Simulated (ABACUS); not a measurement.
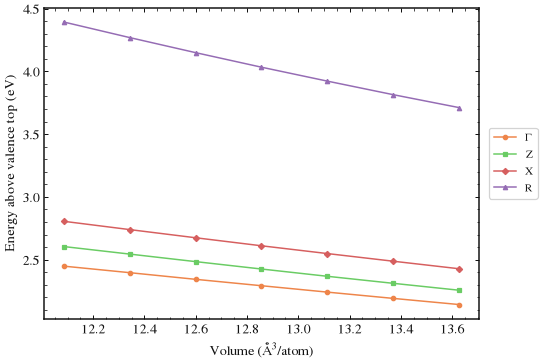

Lowest conduction level at each named k point, counted from the valence-band top at A.

System: BaTiO₃, space group P4mm (No. 99), 5 atoms in the cell. The cell is scaled at fixed shape and fractional positions. At 12.86 Å³/atom, a = 4.000 Å, c = 4.018 Å (tetragonal axes). Method: r2SCAN, SG15 ONCV 1.2 PBE, no spin polarisation, no spin-orbit coupling, 4×4×4 k mesh, 1320 eV cutoff, Fermi-Dirac smearing of 0.05 eV (ABACUS 3.10.1).

How does each level move from 12.08 Å³/atom to 13.63 Å³/atom?

Γ falls by 0.31 eV, Z falls by 0.34 eV, X falls by 0.38 eV and R falls by 0.68 eV.

What are the deformation potentials dE/d ln V?

Straight lines against ln V have slopes of −2.6 eV at Γ, −2.9 eV at Z, −3.1 eV at X and −5.7 eV at R.

The values:
```
       volume  Γ (eV)  Z (eV)  X (eV)  R (eV)
12.08 Å³/atom    2.45    2.60    2.81    4.39
12.34 Å³/atom    2.40    2.55    2.74    4.27
12.60 Å³/atom    2.34    2.48    2.67    4.15
12.86 Å³/atom    2.29    2.43    2.61    4.03
13.11 Å³/atom    2.24    2.37    2.55    3.92
13.37 Å³/atom    2.19    2.31    2.49    3.81
13.63 Å³/atom    2.14    2.26    2.43    3.71
```

The potentials were made for another functional. LDA, GGA and most meta-GGA functionals understate gaps.

Wall times with 5 atoms in the input: r2SCAN equation of state (6 runs), 36 to 58 s each; r2SCAN band structure, 41 s. They ran on 4 MPI ranks of Intel Xeon 6975P-C (Granite Rapids). Launch command of the longest: `OMP_NUM_THREADS=1 mpirun -np 4 abacus > log`. This isn't a like-for-like benchmark. The hosts were shared with other jobs.
